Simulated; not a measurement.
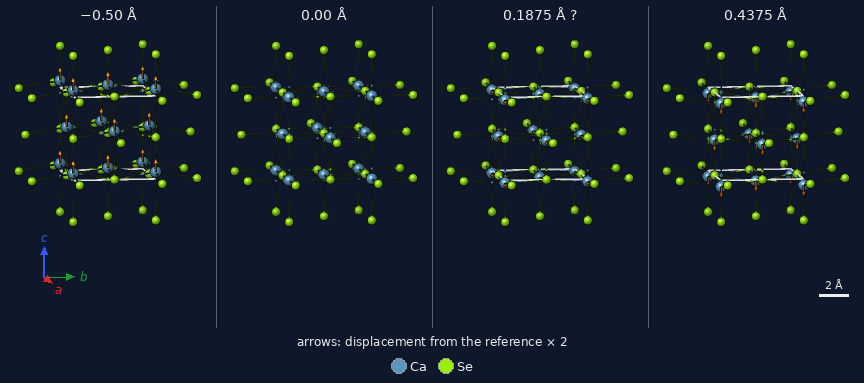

A scan of a crystal of CaSe (Fm-3m): the whole Ca sublattice is shifted rigidly, towards the nearest copy of atom 2 (Se) at 2.956 Å, all else fixed. The picture is a ball-and-stick view of the conventional cell (4 times the calculation's cell), seen along the a axis, with a slight tilt. Orange arrows: displacements from the reference. Lengths and directions refer to the drawn axes.

These are results of DFT PBE, scalar-relativistic, plane waves, PAW, not measurements. (plane-wave cutoff 420 eV; k-point mesh 8 × 8 × 8; occupations gaussian; smearing width 0.05 eV; no spin polarisation). Energies (free energies at the smearing named) are counted from the cell as listed in its source, which wasn't relaxed.

| displacement (Å) | E − E(ref) (meV/cell) |
| --- | --- |
| −0.5000 | 560 |
| −0.2500 | 107 |
| 0.0000 | 0 |
| 0.0625 | 6 |
| 0.1250 | 25 |
| 0.1875 | ? |
| 0.3125 | 177 |
| 0.3750 | 271 |
| 0.4375 | 397 |

> Estimate the missing energy from the other rows, and compare with the calculation.

A straight line between the two neighbours gives 76 meV/cell. A cubic through the four nearest rows (0.0625, 0.1250, 0.3125, 0.3750) gives, with Lagrange weights, (−0.3000)(6) + (1.0000)(25) + (0.5000)(177) + (−0.2000)(271) = 58 meV/cell. The calculation gives 58 meV/cell, so the cubic is right to the digits shown and the straight line 18 meV/cell too high, as the curve bends upwards here.

The whole profile:

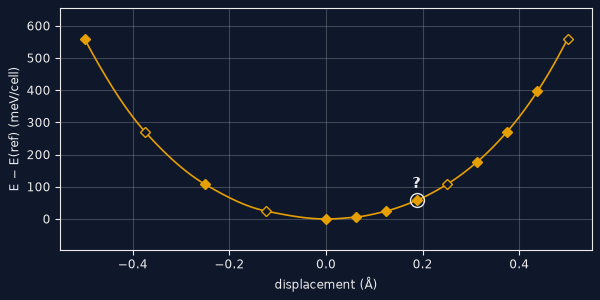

Cost: 9 of the runs behind this (PBE single point; inputs of 2 atoms) took 2.6 to 7.6 s of wall time each (median 7.5 s), on one thread (processor not recorded). The program was a development build.
